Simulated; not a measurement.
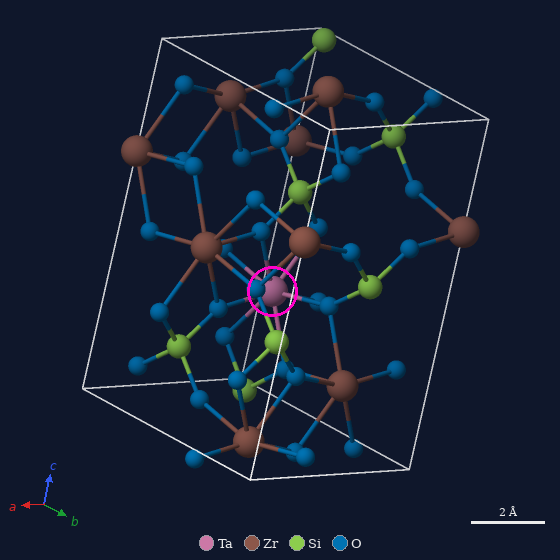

A ball-and-stick rendering, viewed from a general direction. Lines trace the edges of the supercell. The host is ZrSiO$_{4}$, in a cell of 36 sites, and the cell is neutral. A ring marks the defect's site.

Question: What imperfection does the supercell contain?

Answer: Tantalum on a zirconium site (a substitutional impurity). It is bonded to eight O at about 2.1 to 2.2 Å. Some metal-metal contacts may not be counted.

Method used: DFT PBEsol, scalar-relativistic, plane waves, PAW. It ran with an energy cutoff of 420 eV, k-points on a 2×2×2 grid, Gaussian smearing of 0.02 eV, collinear spins.

Question: Does the calculation give a net moment?

Answer: Yes, a net moment of 1.0 μB per cell in this solution.

The atoms were relaxed in the host's cell with the program, DFT PBEsol, scalar-relativistic, plane waves, PAW.

The PBEsol relaxation behind this (36 atoms in its input) needed 64 s of wall time on 8 threads of Arm Neoverse N1, with a peak memory of 2.2 GiB. The machine was shared, so the time is rough. The program was a development build.
